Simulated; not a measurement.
A series of calculations on Li2PdO2

## 1. A change

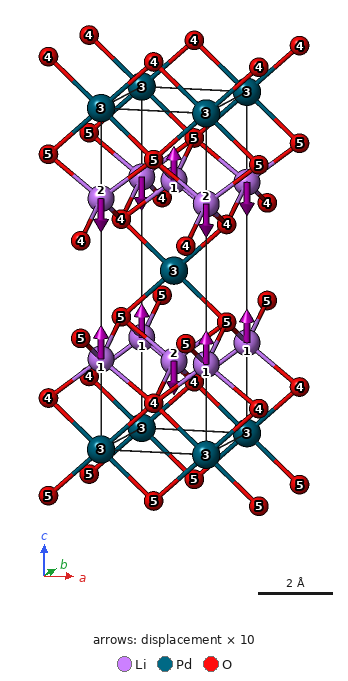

A symmetric starting cell of Li2PdO2. The purple arrows show how the atoms are displaced (without the part that the change of the cell carries along), magnified 10 times. Besides, the cell is strained by +1.8 % along b, −0.5 % along c, −1.9 % along a (volume −0.6 %). The picture is a ball-and-stick view of the conventional cell (2 times the calculation's cell), seen slightly off an axis. Lengths and directions refer to the drawn axes.

Level of theory: DFT PBE, scalar-relativistic, plane waves, PAW. Settings: plane-wave cutoff 420 eV; k-point mesh 12 × 12 × 12; occupations gaussian; smearing width 0.02 eV; no spin polarisation.

> Describe the displacements and the computed response.

The Li atoms are displaced by 0.09 Å relative to the cell: Li2 0.09 Å along −c. No relaxation follows. The starting cell wasn't computed here and needn't be at equilibrium, so the pressure needn't be due to the change alone. Near-neighbour distances before and after: Li–O 1.875 → 1.906 Å, O–Pd 2.000 → 1.979 Å, Li–O 2.059 → 2.049 Å. The space group stays Immm (No. 71). The pressure is 11.2 GPa (not all of it need come from the change, since the unchanged cell can be under pressure at this level too). The principal stresses (compression positive) are 20.4 GPa along a, 14.1 GPa along c, −0.9 GPa along b. The largest forces, 1.7 eV/Å, act on O4 and O5; on O5 it points along −c. The forces point along the displacements, not back (cosine 0.47).

## 2. A change

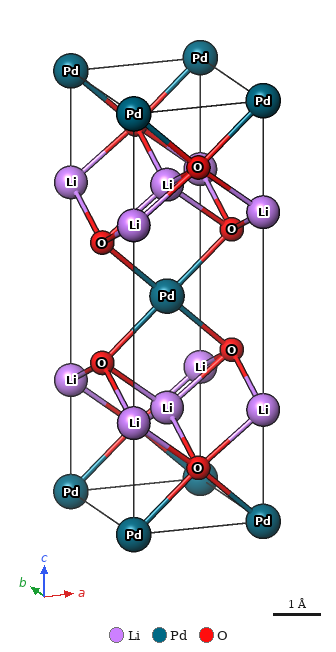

Reference structure: a symmetric starting cell of Li₂PdO₂. Style: ball-and-stick. Shown: the conventional cell (2 times the calculation's cell), slightly off an axis. Lengths and directions refer to the drawn axes.

All numbers below come from DFT r2SCAN, scalar-relativistic, plane waves, PAW. Set-up: plane-wave cutoff 500 eV; k-point mesh 12 × 12 × 12; occupations gaussian; smearing width 0.02 eV; no spin polarisation.

Change: All lengths are scaled by +2.9 % (volume +8.9 %), the atoms keeping their fractional coordinates. No relaxation follows. The starting cell wasn't computed here and needn't be at equilibrium, so the pressure needn't be due to the change alone.

**What does the calculation give for the changed structure?**

Near-neighbour distances before and after: Li–O 2.059 → 2.118 Å, O–Pd 2.000 → 2.058 Å, Li–O 1.875 → 1.929 Å. The space group stays Immm (No. 71). The pressure is −4.6 GPa (not all of it need come from the change, since the unchanged cell can be under pressure at this level too). The principal stresses (compression positive) are −3.4 GPa along c, −5.2 GPa along a, −5.3 GPa along b. The largest forces, 0.75 eV/Å, act on 2 Li atoms of the calculation's cell.

Drawn alike, the variant:

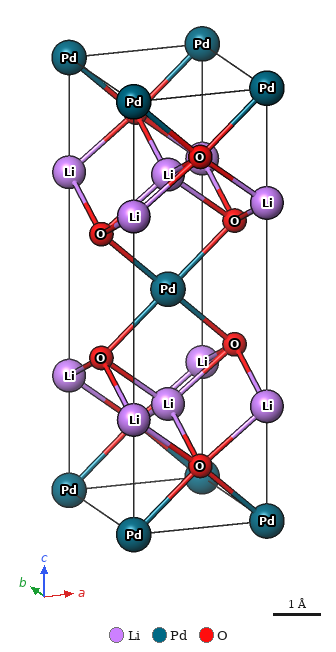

## 3. Distortion

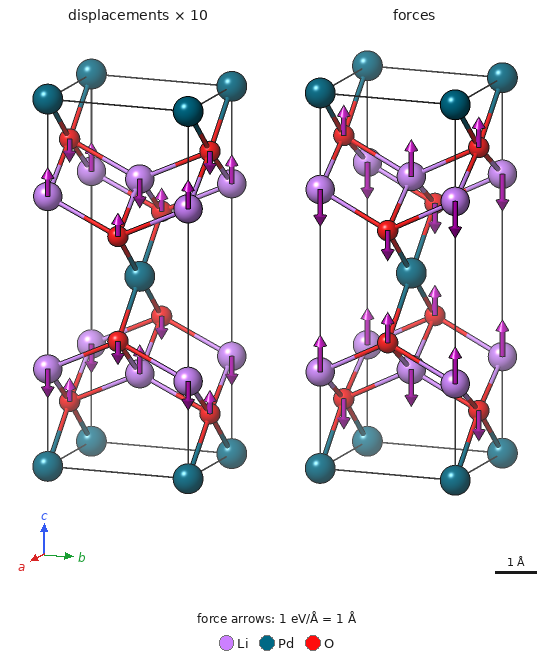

Left: a symmetric starting cell of Li2PdO2, with purple arrows for the displacements applied to it (without the part that the change of the cell carries along). Right: the displaced structure with the computed forces. Besides, the cell is strained by +8.1 % along a, +2.2 % along c, −3.8 % along b (volume +6.3 %). Style: ball-and-stick. Shown: the conventional cell (2 times the calculation's cell), slightly off an axis. Lengths and directions refer to the drawn axes.

Theory: DFT PBE, scalar-relativistic, plane waves, PAW. (plane-wave cutoff 420 eV; k-point mesh 12 × 12 × 12; occupations gaussian; smearing width 0.02 eV; no spin polarisation)

Describe the distortion and the response.

Atoms are displaced by up to 0.08 Å (root mean square over those that move 0.07 Å) relative to the cell. No relaxation follows. The starting cell wasn't computed here and needn't be at equilibrium, so the pressure needn't be due to the change alone. The pressure is −5.3 GPa (not all of it need come from the change, since the unchanged cell can be under pressure at this level too). The principal stresses (compression positive) are 0.8 GPa along b, −3.8 GPa along c, −13.0 GPa along a. The largest forces, 0.96 eV/Å, act on 2 Li atoms of the calculation's cell. The forces point straight back along the displacements (cosine −1.00). Near-neighbour distances before and after: O–Pd 2.000 → 2.151 Å, Li–O 2.059 → 2.009 Å, Li–O 1.875 → 1.910 Å. The space group stays Immm (No. 71).

## 4. Distortion

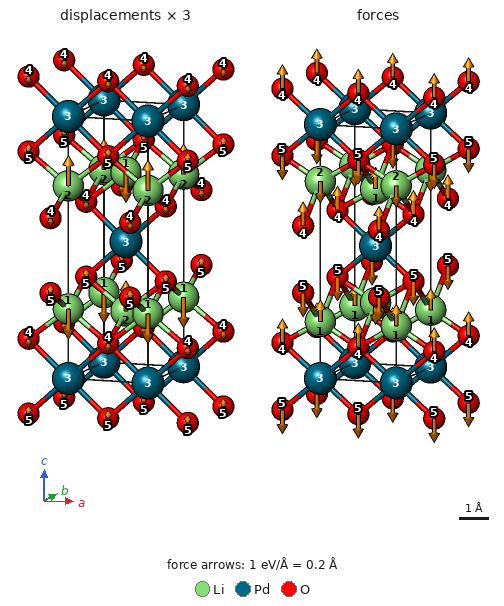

Left: a symmetric starting cell of Li2PdO2, with orange arrows for the displacements applied to it (without the part that the change of the cell carries along). Right: the displaced structure with the computed forces. Besides, the cell is strained by −3.1 % along c, −3.3 % along b, −4.7 % along a (volume −10.6 %). A ball-and-stick model of the conventional cell (2 times the calculation's cell), seen slightly off an axis. Lengths and directions refer to the drawn axes.

All numbers below come from DFT PBE, scalar-relativistic, plane waves, PAW. Set-up: plane-wave cutoff 420 eV; k-point mesh 12 × 12 × 12; occupations gaussian; smearing width 0.02 eV; no spin polarisation.

Question: Where do the forces point?

Answer: Atoms are displaced by up to 0.37 Å (root mean square over those that move 0.27 Å) relative to the cell: Li2 0.37 Å along +c, O4 0.10 Å along −c. No relaxation follows. The starting cell wasn't computed here and needn't be at equilibrium, so the pressure needn't be due to the change alone. Near-neighbour distances before and after: Li–O 1.875 → 1.646 Å, Li–O 2.059 → 2.230 Å, O–Pd 2.000 → 1.855 Å. The space group stays Immm (No. 71). The pressure is 57.9 GPa (not all of it need come from the change, since the unchanged cell can be under pressure at this level too). The principal stresses (compression positive) are 90.0 GPa along a, 80.5 GPa along c, 3.2 GPa along b. The largest forces, 4.4 eV/Å, act on O4 and O5; on O4 it points along +c. The forces mostly point back along the displacements (cosine −0.84).

Wall time of the runs with 5 atoms in the input: PBE single point (3 runs), 13 to 17 s each; r2SCAN single point, 32 s. They ran on one thread (processor not recorded). Each time covers all that its run computed. The program was a development build.
